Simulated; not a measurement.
**TiAl: a changed input and its effect**

System: TiAl (2 atoms in the cell).
Method of run 1: DFT PBE, scalar-relativistic, plane waves, PAW, no spin polarisation.

The structure derives from a Materials Project entry. Text and figures count atoms from 1; the logs count them from 0 in places.

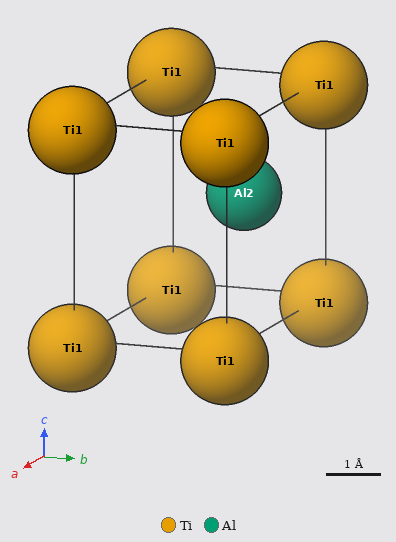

Fig. 1: The structure (spheres-only view of the cell of the calculation, seen at an oblique angle; atoms are numbered from 1 in the order of the input).

## Input, run 1
```yaml
crystal:
  lattice:
    - [2.8811175985, 0.0, 0.0]
    - [-1.4405587992, 2.4951210316, 0.0]
    - [0.0, 0.0, 4.6486395376]
  atoms:
    - { symbol: Ti, position: [-0.013440898, -0.0221939994, -0.0421294769] }
    - { symbol: Al, position: [0.3467742313, 0.6888606661, 0.5421294769] }
basis:
  ecutwfc: 420
kpoints:
  mp_grid: { grid: [12, 12, 8] }
hamiltonian:
  xc: pbe
scf:
  occupations: { method: gaussian, width: 0.15 }
output:
  forces: true
  stress: true
  eigenvalues: true
  write_density: true
  write_potential: true
  elf: true
  volumetric_format: npy
```

Command:
```bash
dft run input.yaml --threads 1 --pin off --max-ram 2560MiB --backend cpu --events-out ev --progress --plain --runs-dir out
```

Hardware: 1 thread of Arm Neoverse V2, 24 GiB of memory available, shared host.

## Output, shortened to warnings, some set-up lines, iterations and results (run 1)
```
Basis set: ecut = 420 eV, 663 PW (Γ), exchange–correlation on 40×40×64 points (8 copies of the dense FFT grid, shifted against one another)
Symmetry: 1 space group operations
k-points: 580 of 1152 (time reversal used)
Initial density: superposition of atomic densities (neutral atoms: chi_scale 0, normalization atom), corrected by the library's trained network
[...]
SCF iter   1: F=—  HF=-3037.094141 eV  |F-HF|=—  |Δ(HF+E_count)|=         —  Δρ=5.46e-3  dr2=1.89e-2  ethr=1.77e-3  ⟨swp⟩=5.0  Hψ=35251  notcnv=0
SCF iter   2: F=—  HF=-3037.092650 eV  |F-HF|=—  |Δ(HF+E_count)|=   1.49e-3  Δρ=3.90e-3  dr2=1.07e-2  ethr=1.26e-4  ⟨swp⟩=1.0  Hψ=11600  notcnv=0
SCF iter   3: F=—  HF=-3037.090929 eV  |F-HF|=—  |Δ(HF+E_count)|=   1.72e-3  Δρ=4.67e-4  dr2=6.90e-5  ethr=7.15e-5  ⟨swp⟩=1.9  Hψ=7772  notcnv=0
SCF iter   4: F=—  HF=-3037.090946 eV  |F-HF|=—  |Δ(HF+E_count)|=   1.74e-5  Δρ=2.35e-4  dr2=5.79e-5  ethr=4.60e-7  ⟨swp⟩=2.1  Hψ=9414  notcnv=0
SCF iter   5: F=—  HF=-3037.090931 eV  |F-HF|=—  |Δ(HF+E_count)|=   1.46e-5  Δρ=7.56e-5  dr2=2.86e-6  ethr=3.86e-7  ⟨swp⟩=2.0  Hψ=8912  notcnv=0
SCF iter   6: F=-3037.090931 eV  HF=-3037.090931 eV  |F-HF|=1.49e-8  |Δ(HF+E_count)|=   2.80e-7  Δρ=1.45e-5  dr2=5.73e-8  ethr=6.67e-10  ⟨swp⟩=6.1  Hψ=36988  notcnv=0
SCF 1 converged in 6 iterations: F = -3037.090931 eV  dr2 = 5.73e-8
SCF converged after 6 iterations
Free energy (F): -3037.090931 eV
Harris-Foulkes:  -3037.090931 eV  (|F-HF|=1.49e-8)
Internal energy: -3037.060972 eV  (E = F + TS)
E sigma→0 (E₀):  -3037.075952 eV
Entropy (-TS):   -0.029959 eV (-14.979 meV/atom)
Fermi energy:    10.358087 eV
--- Per-component energies (eV) ---
  E_band       = -170.895240
  E_kinetic    = 297.464179
  E_local      = -1180.021395  (includes V_loc(G=0)·N_el)
  E_nonlocal   = 19.308528
  E_hartree    = 509.746678
  E_xc         = -137.897654
  E_vxc        = -151.797304  (∫ρ·V_xc dr)
  E_paw        = -1515.591913  (= ΣΔE_a)
  E_vpaw       = -175.347876  (= ΣTr[D̂ρ^β])
  E_aug_tail   = 0.000116  (compensation charges beyond the density's cutoff)
  E_ewald      = -1030.069512
  E_smearing   = -0.029959  (= −TS)
  E_closure    = 0.000000  (closes the sum)
  Σ components = -3037.090931   (vs F -3037.090931, Δ=0.00e0)
--- Forces (eV/Å), atoms counted from 1 ---
  atom   1  Ti     0.05284234     0.28887410     3.15132245
  atom   2  Al    -0.05284328    -0.28889559    -3.15122763
  max |Σ_I F_I| component: 9.48e-5 eV/Å
--- Stress (GPa, compression-positive) ---
        7.685379       0.284625       0.311550
        0.284625       2.598105       1.670122
        0.311550       1.670119      12.554571
  P = ⅓ Tr σ = 7.6127 GPa (76.127 kbar)
```

For run 2 the input was changed thus:
```diff
+  symmetry: { detect: false }
+  hubbard: { sites: [{ species: Ti, l: d, u_eff: 3.0 }], double_counting: fll }
-  write_density: true
-  write_potential: true
-  elf: true
-  volumetric_format: npy
```

Predict how the results change.

The total energies belong to different models, so their difference says nothing on which is more stable or more accurate. The pressure goes from 7.61 to 10.30 GPa. The largest force goes from 3.165 to 3.365 eV/Å. The SCF takes 12 iterations against 6. On the same kind of shared host run 2 took about 1.4 times as long. The two runs start from different initial densities, which also moves the count.

## Output, shortened to warnings, some set-up lines, iterations and results (run 2)
```
Basis set: ecut = 420 eV, 663 PW (Γ), exchange–correlation on 40×40×64 points (8 copies of the dense FFT grid, shifted against one another)
Symmetry: 1 space group operations
k-points: 580 of 1152 (time reversal used)
Initial density: superposition of atomic densities (chi_scale 0.1, normalization cell, long waves of neutral atoms under a Hubbard term (reshape's long-wave potential 0.00 eV rms, cloud 2.81 Å wide))
[...]
SCF iter   1: F=—  HF=-3034.406006 eV  |F-HF|=—  |Δ(HF+E_count)|=         —  Δρ=5.81e-2  dr2=1.76e0  ethr=3.10e-3  ⟨swp⟩=5.0  Hψ=35430  notcnv=0
SCF iter   2: F=—  HF=-3034.112036 eV  |F-HF|=—  |Δ(HF+E_count)|=   2.94e-1  Δρ=2.74e-2  dr2=6.79e-1  ethr=3.10e-3  ⟨swp⟩=3.0  Hψ=18463  notcnv=0  defer=53
SCF iter   3: F=—  HF=-3034.200402 eV  |F-HF|=—  |Δ(HF+E_count)|=   8.84e-2  Δρ=3.38e-2  dr2=1.14e0  ethr=3.10e-3  ⟨swp⟩=2.7  Hψ=13065  notcnv=0  defer=53
SCF iter   4: F=—  HF=-3033.982568 eV  |F-HF|=—  |Δ(HF+E_count)|=   2.18e-1  Δρ=6.17e-3  dr2=9.60e-3  ethr=3.10e-3  ⟨swp⟩=2.1  Hψ=13871  notcnv=0  defer=71
SCF iter   5: F=—  HF=-3033.988833 eV  |F-HF|=—  |Δ(HF+E_count)|=   6.26e-3  Δρ=2.13e-3  dr2=1.55e-3  ethr=6.40e-5  ⟨swp⟩=2.9  Hψ=14034  notcnv=0  defer=69
SCF iter   6: F=—  HF=-3033.990107 eV  |F-HF|=—  |Δ(HF+E_count)|=   1.27e-3  Δρ=1.25e-3  dr2=1.26e-3  ethr=1.03e-5  ⟨swp⟩=2.0  Hψ=9148  notcnv=0  defer=69
SCF iter   7: F=—  HF=-3033.990117 eV  |F-HF|=—  |Δ(HF+E_count)|=   9.96e-6  Δρ=4.03e-4  dr2=9.66e-5  ethr=8.42e-6  ⟨swp⟩=2.0  Hψ=8958  notcnv=0  defer=69
SCF iter   8: F=—  HF=-3033.990137 eV  |F-HF|=—  |Δ(HF+E_count)|=   2.00e-5  Δρ=1.90e-4  dr2=1.14e-5  ethr=6.44e-7  ⟨swp⟩=2.1  Hψ=8741  notcnv=0  defer=69
SCF iter   9: F=—  HF=-3033.990150 eV  |F-HF|=—  |Δ(HF+E_count)|=   1.29e-5  Δρ=7.32e-5  dr2=7.89e-7  ethr=7.57e-8  ⟨swp⟩=2.7  Hψ=11243  notcnv=0  defer=69
SCF iter  10: F=—  HF=-3033.990153 eV  |F-HF|=—  |Δ(HF+E_count)|=   2.59e-6  Δρ=4.31e-5  dr2=4.72e-7  ethr=5.26e-9  ⟨swp⟩=2.0  Hψ=10915  notcnv=0  defer=69
SCF iter  11: F=—  HF=-3033.990154 eV  |F-HF|=—  |Δ(HF+E_count)|=   9.71e-7  Δρ=2.32e-5  dr2=1.38e-7  ethr=3.15e-9  ⟨swp⟩=2.0  Hψ=11361  notcnv=0  defer=69
SCF iter  12: F=-3033.990154 eV  HF=-3033.990154 eV  |F-HF|=5.19e-8  |Δ(HF+E_count)|=   5.58e-9  Δρ=6.56e-6  dr2=6.27e-8  ethr=6.67e-10  ⟨swp⟩=5.5  Hψ=30389  notcnv=0
SCF 1 converged in 12 iterations: F = -3033.990154 eV  dr2 = 6.27e-8
SCF converged after 12 iterations
Free energy (F): -3033.990154 eV
Harris-Foulkes:  -3033.990154 eV  (|F-HF|=5.19e-8)
Internal energy: -3033.960612 eV  (E = F + TS)
E sigma→0 (E₀):  -3033.975383 eV
Entropy (-TS):   -0.029542 eV (-14.771 meV/atom)
Fermi energy:    10.547700 eV
--- Per-component energies (eV) ---
  E_band       = -172.805705
  E_kinetic    = 296.836326
  E_local      = -1175.064100  (includes V_loc(G=0)·N_el)
  E_nonlocal   = 18.562101
  E_hartree    = 505.773034
  E_xc         = -137.945024
  E_vxc        = -151.848104  (∫ρ·V_xc dr)
  E_hubbard    = 3.051659  (on-site DFT+U / exact-exchange correction)
  E_vhub       = 1.705683  (the Hubbard potential's part of the band-sum identity)
  E_paw        = -1515.105213  (= ΣΔE_a)
  E_vpaw       = -174.549222  (= ΣTr[D̂ρ^β])
  E_aug_tail   = 0.000116  (compensation charges beyond the density's cutoff)
  E_ewald      = -1030.069512
  E_smearing   = -0.029542  (= −TS)
  E_closure    = -0.000000  (closes the sum)
  Σ components = -3033.990154   (vs F -3033.990154, Δ=0.00e0)
--- Forces (eV/Å), atoms counted from 1 ---
  atom   1  Ti     0.04982637     0.25837388     3.35487289
  atom   2  Al    -0.04982552    -0.25836403    -3.35489039
  max |Σ_I F_I| component: 1.75e-5 eV/Å
--- Stress (GPa, compression-positive) ---
       10.413121       0.300674       0.296934
        0.300674       5.141939       1.618666
        0.296934       1.618668      15.341241
  P = ⅓ Tr σ = 10.2988 GPa (102.988 kbar)
Occupation matrices written to [file]
```

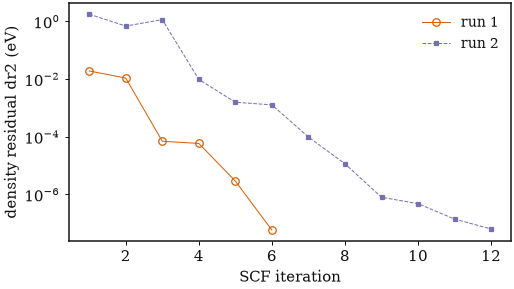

Fig. 2: Convergence of the two runs: density residual dr2 against the SCF iteration. Run 1 takes 6 iterations in all, and run 2 takes 12.

## The two runs side by side

| quantity | run 1 | run 2 |
| --- | --- | --- |
| outcome | converged | converged |
| free energy per atom (eV) | −1518.5455 | −1516.9951 |
| energy per atom, smearing taken to zero (eV) | −1518.5380 | −1516.9877 |
| gap on the mesh (eV) | 0.00 | 0.00 |
| pressure (GPa) | 7.61 | 10.30 |
| largest force (eV/Å) | 3.165 | 3.365 |
| SCF iterations | 6 | 12 |
| irreducible k-points | 580 | 580 |
| plane waves at Γ | 663 | 663 |
| wall time (shared host) | 21 s | 30 s |
